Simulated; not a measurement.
Ga$_{23}$CoN$_{24}$: several calculations on one system

Part 1: Relaxation

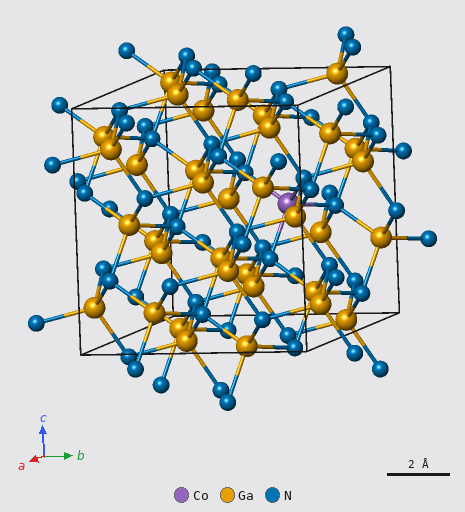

Starting structure of a defect cell of composition Ga23CoN24 (cell charge +1). The picture is a ball-and-stick view of the cell of the calculation, seen slightly off an axis.

Case: Co on a Ga site (b), charge +1, atoms relaxed at the host's cell, started again with a moment of 1 muB.

Method: DFT PBE, scalar-relativistic, plane waves, PAW.

(plane-wave cutoff 420 eV; k-point mesh 2 × 2 × 2; occupations gaussian; smearing width 0.01 eV; mesh shifted by (0.5, 0.5, 0.5); collinear spin; atoms relaxed in a fixed cell; force threshold 0.025 eV/Å; at most 45 steps)

```
Co Ga N
1.0
    -3.21837    5.57438    5.24317
    -3.21837   -5.57438    5.24317
     6.43674    0.00000    5.24317
Co Ga N
1 23 24
Direct
  0.33346 0.66680 0.50013
  0.66797 0.49859 0.33414
  0.99923 0.83263 0.66860
  0.16526 0.50081 0.83463
  0.49930 0.83527 0.16589
  0.16747 0.00130 0.33192
  0.50194 0.33256 0.66597
  0.83301 0.66627 0.00019
  0.83352 0.16634 0.49960
  0.33293 0.16685 0.99967
  0.66674 0.00007 0.83340
  0.99931 0.33264 0.16597
  0.66827 0.83310 0.49758
  0.99974 0.66519 0.33179
  0.33092 0.00161 0.66644
  0.49977 0.66425 0.83494
  0.83339 0.99953 0.16603
  0.50003 0.16645 0.33286
  0.83312 0.49953 0.66669
  0.16619 0.83336 0.99978
  0.16512 0.33307 0.49853
  0.66620 0.33269 0.00006
  0.99936 0.16672 0.83286
  0.33186 0.49845 0.16640
  0.45556 0.78889 0.62222
  0.79250 0.62546 0.45887
  0.12510 0.95841 0.79186
  0.29213 0.62554 0.95917
  0.62508 0.95853 0.29176
  0.29220 0.12584 0.45880
  0.62519 0.45843 0.79174
  0.95892 0.79196 0.12564
  0.95897 0.29225 0.62529
  0.45863 0.29231 0.12558
  0.79201 0.12534 0.95868
  0.12483 0.45817 0.29150
  0.45629 0.62626 0.29637
  0.79122 0.45877 0.12544
  0.12971 0.78962 0.45959
  0.29293 0.46304 0.62295
  0.62478 0.79168 0.95850
  0.29171 0.95866 0.12512
  0.62533 0.29179 0.45837
  0.95846 0.62504 0.79199
  0.95877 0.12456 0.29211
  0.45835 0.12516 0.79145
  0.79183 0.95811 0.62501
  0.12544 0.29210 0.95789
```

### Predict the outcome.

After 4 geometry steps the energy has fallen by 64.1 meV per cell of the calculation. Largest force component: 0.57 eV/Å at the start, 0.018 eV/Å at the end. The largest moves, 0.048 Å, are those of N37, N39 and N40. N39 goes along [3 −2 0]. By element the largest moves are N 0.048 Å, Ga 0.015 Å, Co 0.008 Å. The lattice vectors keep their values. Some distances before and after: Co1–N37 1.929 → 1.879 Å, Co1–N25 1.920 → 1.902 Å, Ga2–N37 1.997 → 2.012 Å, Ga14–N39 2.004 → 2.015 Å. The run took 5 min on 4 threads of Arm Neoverse V1, on a shared host, peak memory 3.1 GiB.

Limits of the set-up: the periodic images lie only 8.3 Å apart, so the values are limited by the cell's size; the cell is charged, on a uniform background, and energies carry no finite-size correction.

Part 2: Relaxation

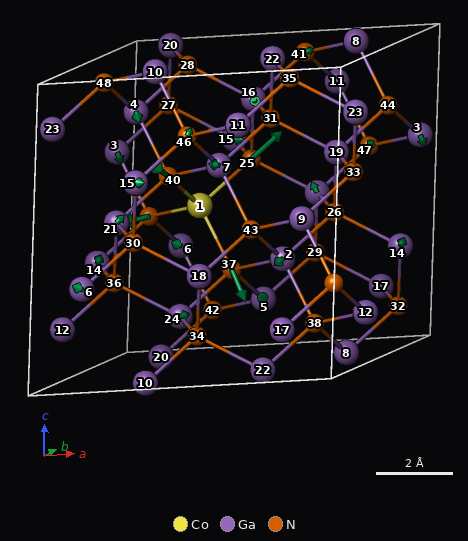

This is a relaxation of a defect cell of composition Ga23CoN24 (cell charge −1). The starting structure is drawn; green arrows show the displacements, magnified 20 times.

The picture is a ball-and-stick view of the cell of the calculation, seen slightly off an axis.

Case: Co on a Ga site (b), charge -1, atoms relaxed at the host's cell.

Computed with DFT PBE, scalar-relativistic, plane waves, PAW. (plane-wave cutoff 420 eV; k-point mesh 2 × 2 × 2; occupations gaussian; smearing width 0.01 eV; mesh shifted by (0.5, 0.5, 0.5); collinear spin; atoms relaxed in a fixed cell; force threshold 0.025 eV/Å; at most 45 steps)

**Which element moves most?**

Nitrogen: up to 0.061 Å, against 0.019 Å for gallium.

**What did the optimiser do to the structure, and how much energy did it gain?**

The largest move is that of an N atom, 0.061 Å along [1 1 1]. Largest moves by element: N 0.061 Å, Ga 0.019 Å, Co 0.007 Å. The lattice vectors keep their values. Near-neighbour distances that change, for instance: Co–N 1.970 → 2.024 Å, Ga–N 1.975 → 1.942 Å, Ga–N 1.969 → 1.979 Å. The energy falls by 0.159 eV per cell of the calculation in 2 accepted moves (3 points after the start). Largest force component: 0.97 eV/Å at the start, 0.023 eV/Å at the end. 1 step only repeated the SCF at the same geometry.

Limits of the set-up: the periodic images lie only 8.3 Å apart, so the values are limited by the cell's size; the cell is charged, on a uniform background, and energies carry no finite-size correction.

Part 3: Defect

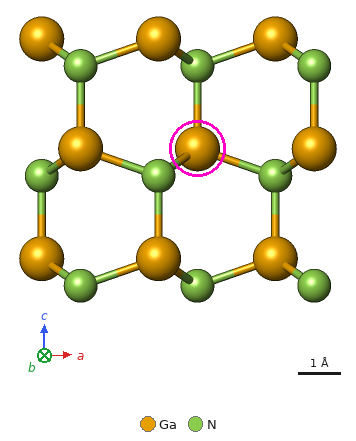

Perfect GaN. A ball-and-stick model of the atoms within 4.6 Å of one point, in a slice 5.0 Å thick across the line of sight, seen along the b axis.

These are results of DFT PBE, scalar-relativistic, plane waves, PAW, not measurements. Settings: plane-wave cutoff 420 eV; k-point mesh 2 × 2 × 2; occupations gaussian; smearing width 0.01 eV; mesh shifted by (0.5, 0.5, 0.5); collinear spin. The cell is small and the k-mesh coarse, so the numbers are rough. A uniform background neutralises the charged cell. The axes drawn are those of the host's conventional cell.

A gallium atom is replaced by cobalt at the ringed place, in charge state +1. The supercell has 48 sites, and the atoms are relaxed at the host's cell.

Question: Predict the relaxed surroundings of the defect.

Answer: In the host the Ga atom has 4 N at 1.97 to 1.98 Å; the Co atom ends with 4 N at 1.88 to 1.90 Å. Of the host's atoms, a nitrogen atom moves furthest from its site, by 0.09 Å. The cell's net moment is 1.00 μB.

The relaxed defect, seen from the same direction:

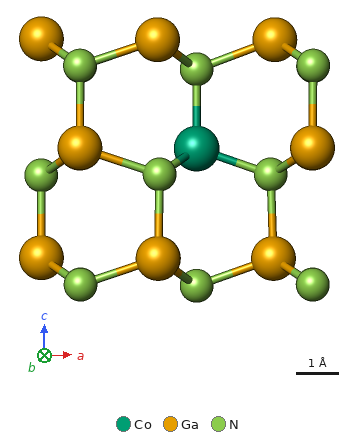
